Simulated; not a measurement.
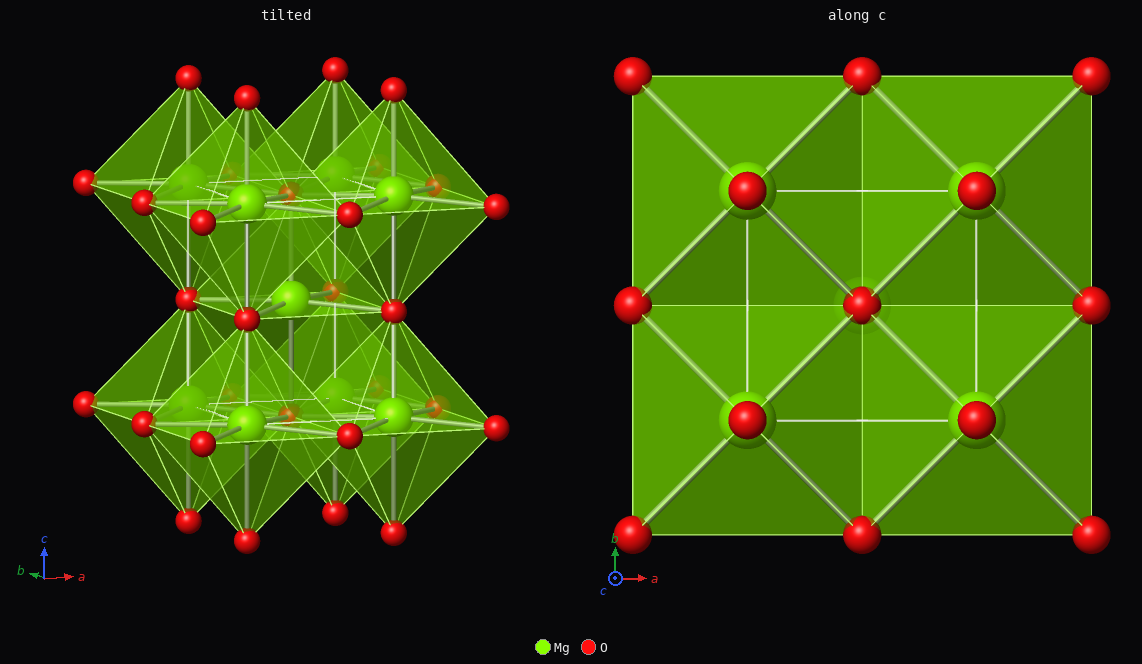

The crystal in a polyhedral representation, seen slightly off an axis and along the c axis. The wireframe shows the conventional unit cell. Some atoms of the next cells are drawn as well.

MgO, space group I4mm (No. 107), a = 3.02 Å, b = 3.02 Å, c = 4.27 Å, α = 90.00°, β = 90.00°, γ = 90.00°.

All computed values are from the program, DFT PBE, scalar-relativistic, plane waves, PAW. Settings: a plane-wave cutoff of 420 eV, k-points about 0.25 Å⁻¹ apart, Gaussian smearing of 0.05 eV, no spin polarisation.

Q: Is the electronic structure metallic or gapped?

A: An insulator at this level, with a gap of 4.35 eV on the k-mesh (the true edges may lie between mesh points, so the gap can be somewhat smaller).

Q: Would the cell expand or shrink if it could?

A: The computed pressure is -0.8 GPa (stretched: it would shrink). The stress isn't hydrostatic: its largest component is 1.9 GPa in size.

Provenance: a measured structure from the Crystallography Open Database. The cell was then strained or its atoms displaced on purpose. It went into a calculation with the program.

The PBE single point behind this (2 atoms in its input) needed 1.5 s (wall time) on one thread of Intel Xeon Platinum 8488C (Sapphire Rapids), with a peak memory of 0.34 GiB. Command: `dft run input.yaml --threads 1 --pin off --max-ram 2560MiB --backend cpu --events-out ev --progress --plain --runs-dir out`. The host was shared, and the program was a development build.
